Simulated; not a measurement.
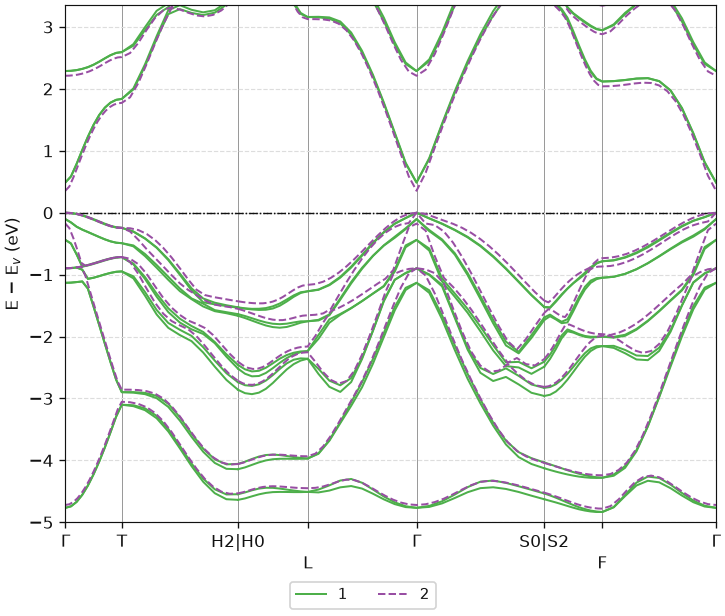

Band structures of ZnCdSe2, space group R3m, 4 atoms in the cell, by two methods on the same cell. Each is counted from its own valence-band top.

> Which curve is which? The methods: LDA, PBE+SOC.

1 is PBE+SOC; 2 is LDA. PBE+SOC gives a gap of 0.49 eV along the path and LDA gives a gap of 0.35 eV along the path. Spin-orbit coupling splits levels that are degenerate without it.

Settings. PBE+SOC: DFT PBE, spin-orbit coupling, plane waves, PAW, 9×9×9 k mesh, 420 eV cutoff, Gaussian smearing of 0.02 eV. LDA: DFT LDA, scalar-relativistic, plane waves, PAW, no spin polarisation, 9×9×9 k mesh, 420 eV cutoff, Gaussian smearing of 0.02 eV.

Time and hardware: of two timed runs behind this, the shorter took 94 s of wall time and the longer 2.4 min, on one thread of Intel Xeon 6975P-C (Granite Rapids). Shared hosts; development build.
